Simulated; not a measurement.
Here is a crystal structure:

```xyz
3
Lattice="3.6604 0.0000 0.0000 -1.8302 3.1700 0.0000 0.0000 0.0000 5.9275" Properties=species:S:1:pos:R:3 pbc="T T T"
Hf    0.0000    0.0000    0.0000
S     1.8302    1.0567    4.5012
S     0.0000    2.1133    1.4263
```

What crystal do these data define?

Formula: HfS$_{2}$. It takes space group P-3m1 (No. 164) on a primitive hexagonal lattice. The arrangement is known as cadmium iodide (CdI₂, 1T) type. In the cell are 1 Hf, 2 S, which makes 1 formula unit. About every Hf there are six S in an octahedral arrangement at 2.55 Å. The S atoms are each bonded to three Hf in a trigonal pyramidal arrangement at 2.55 Å. Some metal-metal contacts may not be counted. The contacts within bonding distance build HfS2 layers parallel to (001).

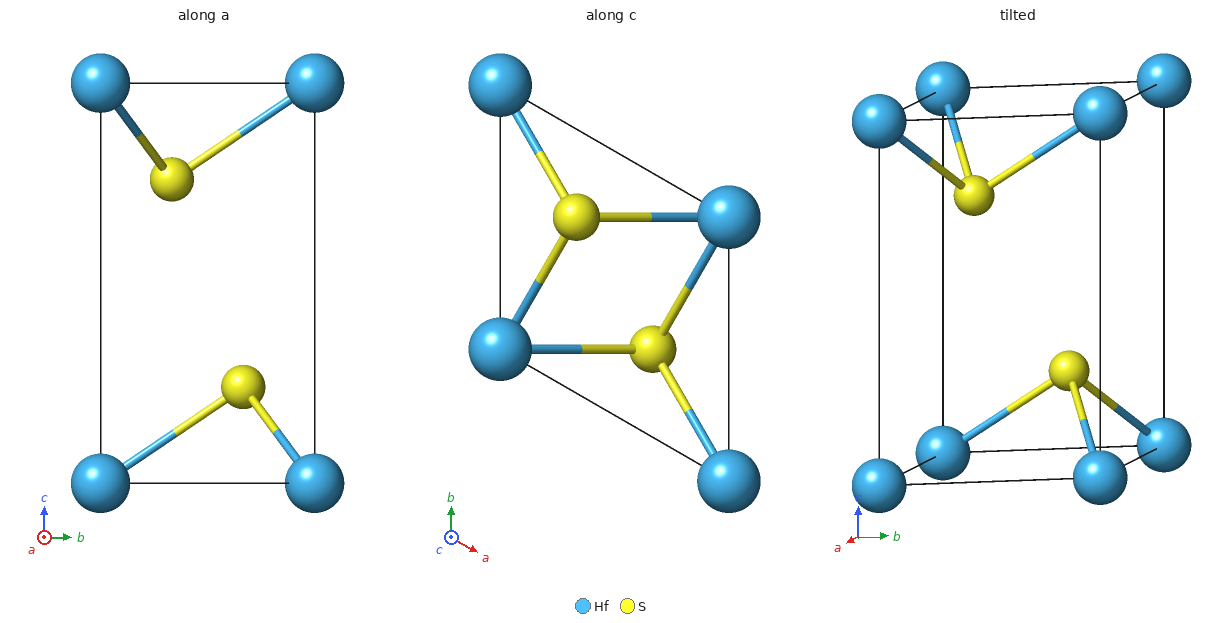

A ball-and-stick rendering, viewed along the a axis, along the c axis and slightly off an axis. Lines trace the edges of the conventional unit cell.

The structure comes from a structure listed in the Materials Project. The cell was then strained or its atoms displaced on purpose. It was run through an electronic-structure code as a DFT input.

The r2SCAN single point behind this (3 atoms in its input) needed 5.5 s (wall time) on 4 threads of Arm Neoverse V1, with a peak memory of 0.57 GiB. The command was `dft run input.yaml --threads 4 --pin off --max-ram 5529MiB --backend cpu --events-out ev --progress --plain --runs-dir out`. The host was shared with other jobs. The program was a development build.
